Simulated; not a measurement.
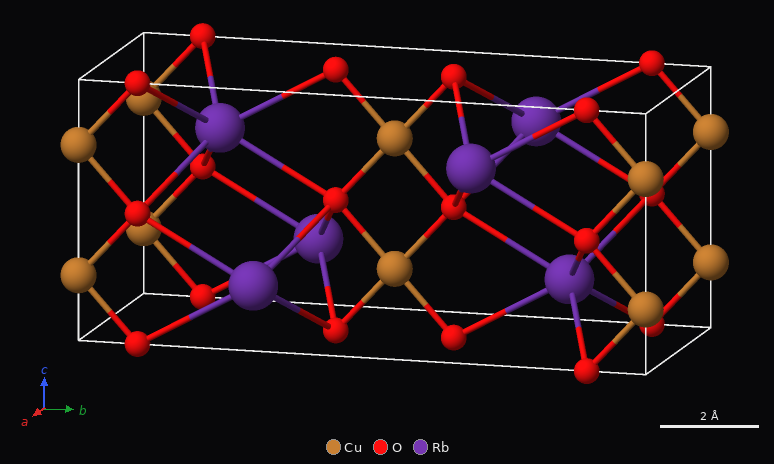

The crystal in a ball-and-stick representation, seen slightly off an axis. One conventional unit cell is outlined, and atoms on its boundary appear in each equivalent place. Cell: a = 4.83 Å, b = 12.15 Å, c = 5.49 Å, α = 90.00°, β = 90.00°, γ = 90.00°.

Where the cell comes from: a structure as deposited in the Crystallography Open Database, scaled to 103.4 % of the listed volume. No relaxation was applied. A calculation with the program used it as input.

### Describe the arrangement of the atoms.

The solid is RbCuO2. The atoms follow space group Cmcm (No. 63); the Bravais lattice is base-centred orthorhombic. The cell has 16 atoms, namely 4 Rb, 4 Cu, 8 O. The Cu atoms are each bonded to four O in a square planar arrangement at about 1.9 Å. The neighbours of O are three Rb and two Cu in a distorted trigonal bipyramidal arrangement (about 2.8 to 3.0 Å to Rb, 1.9 Å to Cu). Rb bonds to six O at about 2.8 to 3.0 Å. Not all metal-metal contacts are counted. With all bonds counted the structure is a three-dimensional framework. Leaving out the bonds to Rb, what remains is CuO2 chains along [001].

Computed with DFT, PAW plane waves, PBE+U. Settings: E_cut = 420 eV, k-points about 0.28 Å⁻¹ apart, cold smearing of 0.041 eV, U = 4.14 eV and J = 0.83 eV on Cu d, no spin polarisation.

### How large a gap does the method give, if there is one?

A semiconductor at this level, with a gap of 0.93 eV on the k-mesh.

### What does a Bader analysis give?

Rb +0.85 e; Cu +1.07 e; O -0.96 e.

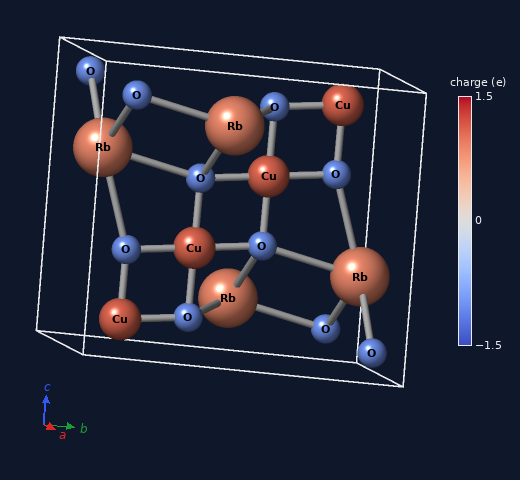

The atoms coloured by those charges. The run's cell of 16 atoms is drawn, so axes and origin can differ from the first picture.

### Is the structure relaxed at this level of theory?

No. The largest force is 0.43 eV/Å, on O. The pressure is -0.6 GPa. The stress isn't hydrostatic: its largest component is 2.0 GPa in size.

Timing: the run behind this (16 atoms in its input) took 2.3 min on one thread (processor not recorded). Command: `dft run input.yaml --threads 1 --pin off --max-ram 2560MiB --backend cpu --events-out ev --progress --plain --runs-dir out`. The program was a development build.
